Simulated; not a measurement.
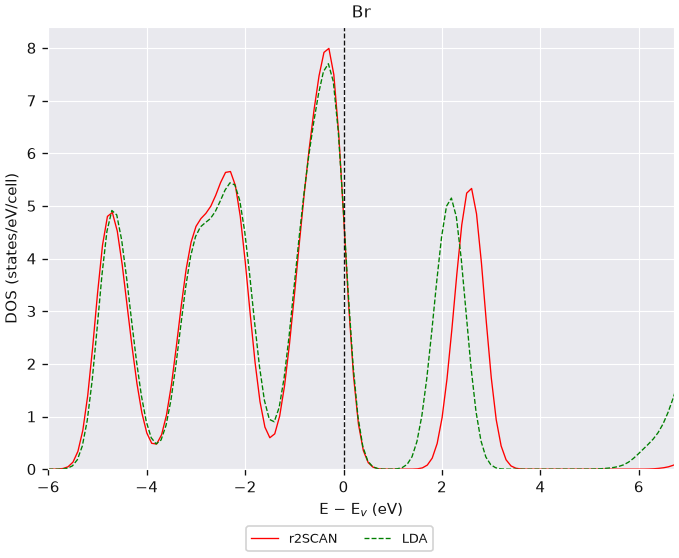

Total densities of states of Br, space group Cmce (No. 64), 4 atoms in the primitive cell (a = 4.09 Å, b = 4.09 Å, c = 8.70 Å, α = 90.00°, β = 90.00°, γ = 69.26°), by two methods on the same cell. The DOS curves are built from the levels of the k mesh with Gaussians 0.55 eV wide, which also blur the band edges; ripples of that width can come from the mesh. Each is counted from its own valence-band top.

**What changes from one method to the other?**

r2SCAN gives a gap of 2.17 eV and LDA gives a gap of 1.71 eV.

Settings. r2SCAN: all-electron LAPW, no spin polarisation, no spin-orbit coupling, 7×7×3 k mesh, Fermi-Dirac smearing of 0.05 eV. LDA: all-electron LAPW, no spin polarisation, no spin-orbit coupling, 7×7×3 k mesh, Fermi-Dirac smearing of 0.05 eV.

Gaps are the smallest over all k points computed. Spin-orbit coupling is left out, which matters for Br. LDA, GGA and most meta-GGA functionals understate gaps.

Wall-clock times with 4 atoms in the input: LDA band structure, 51 s; r2SCAN band structure, 55 s. They ran on 2 threads of Arm Neoverse V2. Each time covers all that its run computed. The hosts were shared, and the program was a development build.
